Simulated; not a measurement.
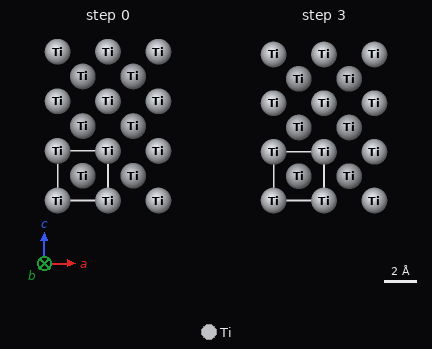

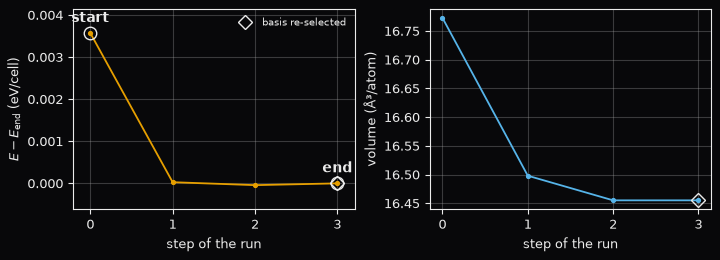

First and last geometry of a relaxation of crystalline Ti (set up in I4/mmm), with the history of the run. A spheres-only model of the cell of the calculation, repeated 2 × 1 × 3 with one cell outlined, seen along the b axis.

Case: biaxial strain in the a-b plane of +1.0 %; c and atoms relaxed.

The calculation used DFT PBEsol, scalar-relativistic, plane waves, PAW. Settings: plane-wave cutoff 420 eV; k-point mesh 16 × 16 × 16; occupations gaussian; smearing width 0.1 eV; no spin polarisation; cell relaxed at fixed a, b, gamma; force threshold 0.008 eV/Å; at most 40 steps.

What do the curves and the structures tell?

It converged. After 2 accepted moves (3 points after the start) the energy has fallen by 3.6 meV per cell of the calculation. All forces vanish by symmetry, so only the cell relaxes. Pressure: −1.60 GPa at the start and 0.55 GPa at the end. The SCF was repeated once at an unchanged geometry on a basis and grid sized afresh for the cell, which shifted the energy by less than 0.05 meV per cell of the calculation at most. No atom moves by more than 0.005 Å relative to the cell. Cell: a = b unchanged at 3.242 Å, c 3.191 → 3.131 Å (−1.9 %). Volume −1.9 %. Among the contacts that change: Ti–Ti 3.191 → 3.131 Å, Ti–Ti 2.793 → 2.776 Å. The space group stays I4/mmm (No. 139).

```json
{"step": "0", "E − E(0), meV/atom": "0.00", "pressure, GPa": "-1.60", "volume, Å³/atom": "16.773", "note": ""}
{"step": "1", "E − E(0), meV/atom": "-1.77", "pressure, GPa": "0.25", "volume, Å³/atom": "16.498", "note": ""}
{"step": "2", "E − E(0), meV/atom": "-1.81", "pressure, GPa": "0.55", "volume, Å³/atom": "16.455", "note": ""}
{"step": "3", "E − E(0), meV/atom": "-1.79", "pressure, GPa": "0.55", "volume, Å³/atom": "16.455", "note": "same geometry, new basis"}
```

The PBEsol cell relaxation behind this (2 atoms in its input) took 31 s (wall time) on one thread of Intel Xeon Platinum 8488C (Sapphire Rapids), with a peak memory of 0.56 GiB. Command: `dft run input.yaml --threads 1 --pin off --max-ram 2560MiB --backend cpu --events-out ev --progress --plain --runs-dir out`. The host was shared, so the time is rough. The program was a development build.
